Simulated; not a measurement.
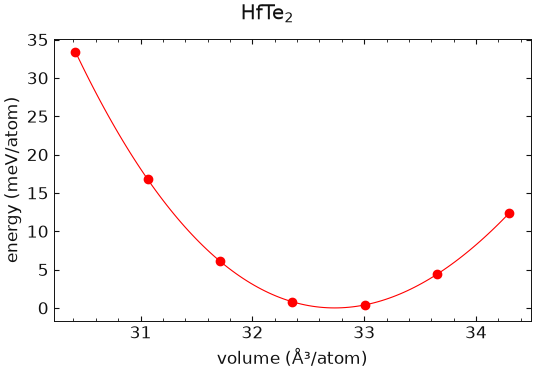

Caption: Energy against volume for HfTe₂, space group P-3m1 (No. 164).

A third-order Birch–Murnaghan fit gives V0 = 32.74 Å³/atom, B0 = 57.6 GPa and B′ = 4.1. The energy is 33.44 meV/atom at volume 30.42 Å³/atom and 12.39 meV/atom at 34.30 Å³/atom; the lowest computed point is at volume 33.00 Å³/atom (0.39 meV/atom), and no other minimum shows.

How it was computed, with an electronic-structure code: plane-wave DFT, no spin polarisation; energies at scaled volumes of the given cell, shape and fractions fixed, counted from the fit's minimum, third-order Birch-Murnaghan fit. Level: PBE.

```
       setting                 value
        k mesh                 8×8×4
   occupations           Fermi–Dirac
smearing width               0.05 eV
    potentials  PseudoDojo stringent
   wave cutoff               1796 eV
density cutoff               7184 eV
```

Cell as given: a = 3.992 Å, b = 3.992 Å, c = 7.032 Å, α = 90.00°, β = 90.00°, γ = 120.00°; 3 atoms.

Caveats: the atomic fractions, and in a volume scan the shape, are frozen while scaling, which makes layered, chain and framework solids too stiff.

Run time: the PBE equation of state behind this (3 atoms in its input) took 4.9 min on 2 threads of Arm Neoverse V1. The host was shared with other jobs. The program was a development build.
